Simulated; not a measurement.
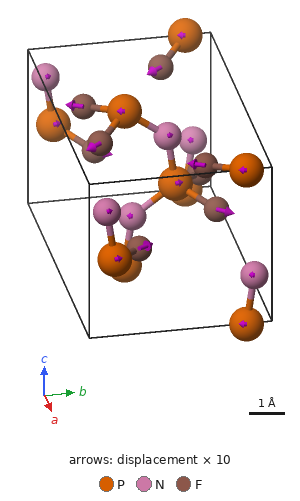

This is a relaxation of solid PNF$_{2}$ (built on the measured structure type). The starting structure is drawn; purple arrows show the displacements (the part carried along by the change of the cell is left out), 10 times their true length.

A ball-and-stick model of the conventional cell (2 times the calculation's cell), seen from a free direction. Lengths and directions refer to the drawn axes.

Theory: DFT, r2SCAN+rVV10, plane waves, PAW. Settings: plane-wave cutoff 500 eV; k-point mesh 6 × 6 × 6; occupations fermi dirac; smearing width 0.02 eV; no spin polarisation; cell and atoms relaxed; force threshold 0.005 eV/Å.

Describe the change and its energy.

The largest moves relative to the cell, 0.057 Å, are those of F atoms. By element the largest moves are F 0.057 Å, P 0.024 Å, N 0.017 Å. The volume changes by −8.2 %, with a 8.696 → 8.370 Å (−3.7 %), b 5.345 → 5.141 Å (−3.8 %), c 4.949 → 4.907 Å (−0.8 %). Near-neighbour distances that change, for instance: F–P 1.561 → 1.544 Å, N–P 1.567 → 1.555 Å. The space group stays Cmc2_1 (No. 36). After 8 accepted moves (10 points after the start) the energy has fallen by 7.5 meV per atom. Largest force component: 0.5 eV/Å at the start, 0.00073 eV/Å at the end. Pressure: −4.07 GPa at the start and 0.00 GPa at the end. At 2 points the geometry stayed and the basis and grid were re-selected for the new cell (energy shift of 1.1 meV per atom at most each time).

Time and hardware: the r2SCAN+rVV10 relaxation behind this (8 atoms in its input) took 3 min (wall time) on 2 threads of AMD EPYC 7R13 (Zen 3), with a peak memory of 0.87 GiB. Command: `dft run input.yaml --threads 2 --pin off --max-ram 29491MiB --backend cpu --events-out ev --progress --plain --runs-dir out`. The host was shared, and the program was a development build.
